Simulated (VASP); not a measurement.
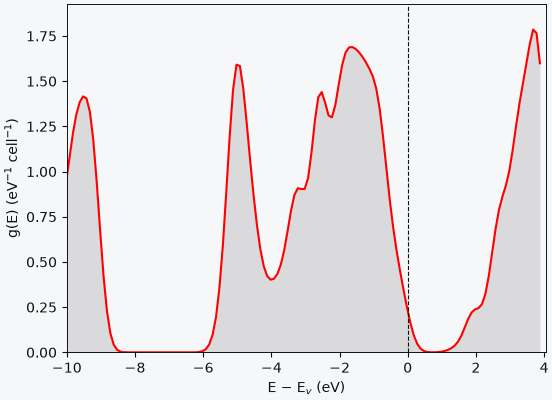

Density of states. Energies are counted from the top of the valence band. The DOS curve is built from the levels of the k mesh with Gaussians 0.55 eV wide, which also blur the band edges; ripples of that width can come from the mesh.

System: zincblende AlP, space group F-43m (No. 216), 2 atoms in the primitive cell.

Space group F-43m (No. 216). a = 5.471 Å, b = 5.471 Å, c = 5.471 Å, α = 90.00°, β = 90.00°, γ = 90.00°
```
atom  site  symmetry       x       y       z
  Al    4a      -43m  0.0000  0.0000  0.0000
   P    4d      -43m  0.2500  0.2500  0.7500
```

Method: LDA, VASP PAW LDA potentials, release 64 (Al, P), no spin polarisation, no spin-orbit coupling, 8×8×8 k mesh, 520 eV cutoff, Gaussian smearing of 0.03 eV (VASP 6.6.1).

Is there a gap at the Fermi level, and how wide?

Answer. There is a gap; over the k points computed it is 1.45 eV (indirect; the smallest direct gap on the k mesh is 3.07 eV).

LDA, GGA and most meta-GGA functionals understate gaps. The cell was derived from a database entry in an earlier step, so it needn't be the measured one.

Time and hardware: the LDA band structure behind this (2 atoms in its input) took 29 s of wall time on one MPI rank of Intel Xeon Platinum 8488C (Sapphire Rapids). Launch command: `mpirun -np 1 vasp_std > vasp.out`. The host was shared with other jobs, which can slow a run.
